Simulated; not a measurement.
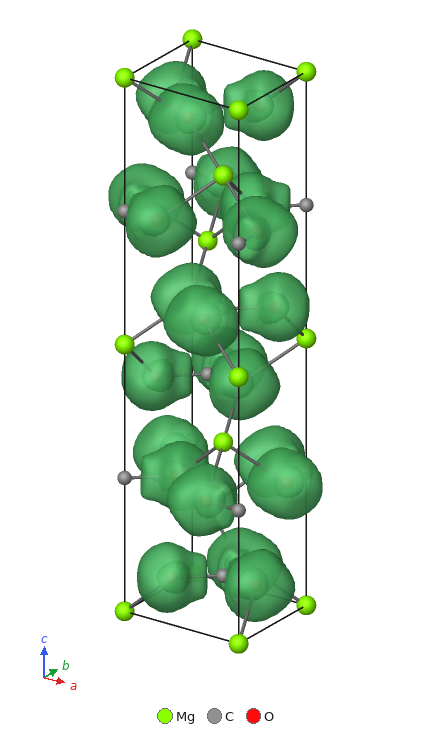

The picture shows: MgCO$_{3}$. Isosurface of the electron localisation function at 0.7 (green), seen slightly off an axis. Only the valence region is drawn (cores and ρ < 0.01 e/Å³ removed). Sticks mark near contacts.

Space group R-3c; computed pressure about 40 GPa in this cell.

Computed with an electronic-structure code, DFT PBEsol, scalar-relativistic, plane waves, PAW.

Core electrons are frozen (PAW), and the valence fields are smoothed inside the atomic spheres.

> Where are the electrons localised?

At this value the surface marks out 18 regions on O in which the atom's valence shell and bonds are merged, counted in one cell of 30 atoms. Any copies at cell faces, edges or corners count once. Along the contacts the grid gives the following. C–O (1.27 Å): the ELF peaks at about 0.85 between the atoms (inside overlapping PAW spheres, so only a guide) (a polar covalent bond). Mg–O (1.93 Å): the ELF peaks at about 0.90 in the valence shell of O, 0.7 Å from its nucleus, and is about 0.35 at the midpoint (an ionic contact with no shared pair).

> Does the calculation give a band gap?

It is gapped, with a Kohn–Sham gap of 5.3 eV on the k-point mesh (the band edges may lie off the mesh, which would make the gap smaller).

Timing: the PBEsol cell relaxation behind this (10 atoms in its input) took 13 s of wall time on 2 threads of Intel Xeon at 2.7 GHz, with a peak memory of 0.45 GiB. The command was `dft run input.yaml --threads 2 --pin off --max-ram 5120MiB --backend cpu --events-out ev --progress --plain --runs-dir out`. The host was shared, so the time is rough. The program was a development build.
